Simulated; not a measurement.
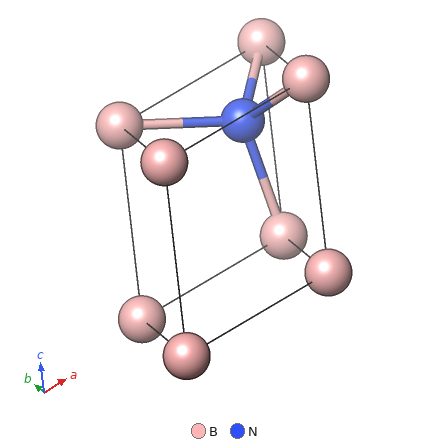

System: BN, space group F-43m (No. 216). The picture shows the cell.

Starting cell:
```yaml
crystal:
  lattice:
    - [0.00000, 1.78111, 1.78111]
    - [1.78111, 0.00000, 1.78111]
    - [1.78111, 1.78111, 0.00000]
  atoms:
    - { symbol: B, position: [0.00000, 0.00000, 0.00000] }
    - { symbol: N, position: [0.75000, 0.75000, 0.75000] }
```

Calculation: proper piezoelectric stress tensor of an insulator from Berry phases at small strains, Voigt columns xx yy zz yz xz xy, Cartesian axes of the cell vectors; plane waves with PAW datasets, Γ-centred k mesh. Level: PBEsol, no spin polarisation.

- wave cutoff: 420 eV
- k mesh: 12×12×12
- occupations: fixed
- pressure: 15 GPa
- ions: relaxed
- strain amplitude: 0.002

Describe the result: the piezoelectric tensor e in Voigt notation.

The largest components, equal in size at 0.601 C/m², are e14, e25 and e36. Three components exceed 1 % of the largest: e14 = 0.601, e25 = 0.601, e36 = 0.601 C/m².

```tsv
	xx	yy	zz	yz	xz	xy
x	0.000	0.000	0.000	0.601	0.000	0.000
y	0.000	0.000	0.000	0.000	0.601	0.000
z	0.000	0.000	0.000	0.000	0.000	0.601
```

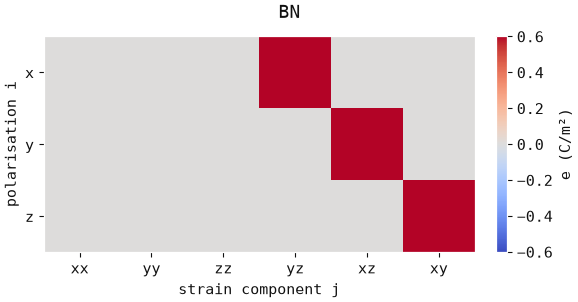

Run time: the PBEsol elastic-constant run behind this (2 atoms in its input) took 23 s on one thread of Intel Xeon 6975P-C (Granite Rapids), with a peak memory of 0.34 GiB. Launch command: `dft run input.yaml --threads 1 --pin off --max-ram 3072MiB --backend cpu --events-out ev --progress --plain --runs-dir out`. The host was shared with other jobs. The program was a development build.
